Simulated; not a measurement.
Here is a crystal structure:

```cif
data_structure
_symmetry_space_group_name_H-M 'P 1'
_symmetry_Int_Tables_number 1
_cell_length_a 8.0120
_cell_length_b 8.0120
_cell_length_c 8.0120
_cell_angle_alpha 90.000
_cell_angle_beta 90.000
_cell_angle_gamma 90.000
_cell_volume 514.31
loop_
_atom_site_label
_atom_site_type_symbol
_atom_site_fract_x
_atom_site_fract_y
_atom_site_fract_z
_atom_site_occupancy
Ba1 Ba 0.25000 0.25000 0.25000 1
Ba2 Ba 0.25000 0.25000 0.75000 1
Ba3 Ba 0.25000 0.75000 0.25000 1
Ba4 Ba 0.75000 0.25000 0.25000 1
Sn1 Sn 0.00000 0.00000 0.00000 1
Ti1 Ti 0.00000 0.00000 0.50000 1
Ti2 Ti 0.00000 0.50000 0.00000 1
Ti3 Ti 0.50000 0.00000 0.00000 1
O1 O 0.25000 0.00000 0.00000 1
O2 O 0.25000 0.00000 0.50000 1
O3 O 0.25000 0.50000 0.00000 1
O4 O 0.75000 0.00000 0.00000 1
O5 O 0.00000 0.25000 0.00000 1
O6 O 0.00000 0.25000 0.50000 1
O7 O 0.00000 0.75000 0.00000 1
O8 O 0.50000 0.25000 0.00000 1
O9 O 0.00000 0.00000 0.25000 1
O10 O 0.00000 0.00000 0.75000 1
O11 O 0.00000 0.50000 0.25000 1
O12 O 0.50000 0.00000 0.25000 1
Ba5 Ba 0.75000 0.75000 0.75000 1
Ba6 Ba 0.75000 0.75000 0.25000 1
Ba7 Ba 0.75000 0.25000 0.75000 1
Ba8 Ba 0.25000 0.75000 0.75000 1
Sn2 Sn 0.50000 0.50000 0.50000 1
Ti4 Ti 0.50000 0.50000 0.00000 1
Ti5 Ti 0.50000 0.00000 0.50000 1
Ti6 Ti 0.00000 0.50000 0.50000 1
O13 O 0.75000 0.50000 0.50000 1
O14 O 0.75000 0.50000 0.00000 1
O15 O 0.75000 0.00000 0.50000 1
O16 O 0.25000 0.50000 0.50000 1
O17 O 0.50000 0.75000 0.50000 1
O18 O 0.50000 0.75000 0.00000 1
O19 O 0.50000 0.25000 0.50000 1
O20 O 0.00000 0.75000 0.50000 1
O21 O 0.50000 0.50000 0.75000 1
O22 O 0.50000 0.50000 0.25000 1
O23 O 0.50000 0.00000 0.75000 1
O24 O 0.00000 0.50000 0.75000 1
```

Interpret the file: composition, symmetry and coordination.

Answer. Chemical formula Ba4Ti3SnO12. Symmetry: Im-3m (No. 229), body-centred cubic lattice. One cell contains 8 Ba, 6 Ti, 2 Sn, 24 O, 40 atoms in all. Ba is linked to twelve O in a cuboctahedral arrangement at 2.83 Å. Each Sn atom is coordinated by six O in an octahedral arrangement at 2.00 Å. Each Ti has six O in an octahedral arrangement at 2.00 Å. O takes two kinds of site: 12e with four Ba, one Sn and one Ti in a distorted octahedral arrangement (2.83 Å to Ba, 2.00 Å to Sn, 2.00 Å to Ti); 12d with four Ba and two Ti in a distorted octahedral arrangement (2.83 Å to Ba, 2.00 Å to Ti). The bonds build a three-dimensional framework.

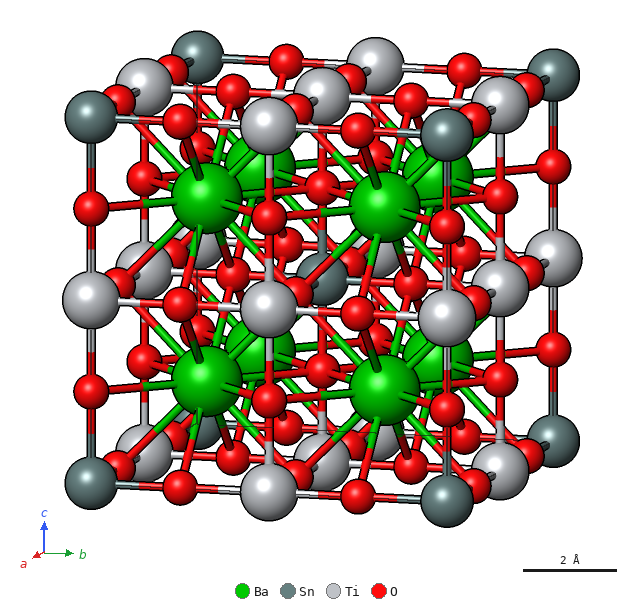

An orthographic ball-and-stick view of the structure, slightly off an axis. One conventional unit cell is framed, with atoms on its boundary repeated.

The model was built from a structure as deposited in the Crystallography Open Database, repeated into a supercell with a point defect put in. Earlier steps of the study may have refined or changed the cell and positions. The program was used for an electronic-structure calculation on it.

At this level of theory the cell isn't at rest (compressed, at 7 GPa and force components up to 1.9 eV/Å), so its distances can differ from those at equilibrium, the more so the softer the solid.

Timing: the run behind this (20 atoms in its input) took 13 s on one thread of Arm Neoverse V2, with a peak memory of 0.71 GiB. Command: `dft run input.yaml --threads 1 --pin off --max-ram 3072MiB --backend cpu --events-out ev --progress --plain --runs-dir out`. The host was shared with other jobs. The program was a development build.
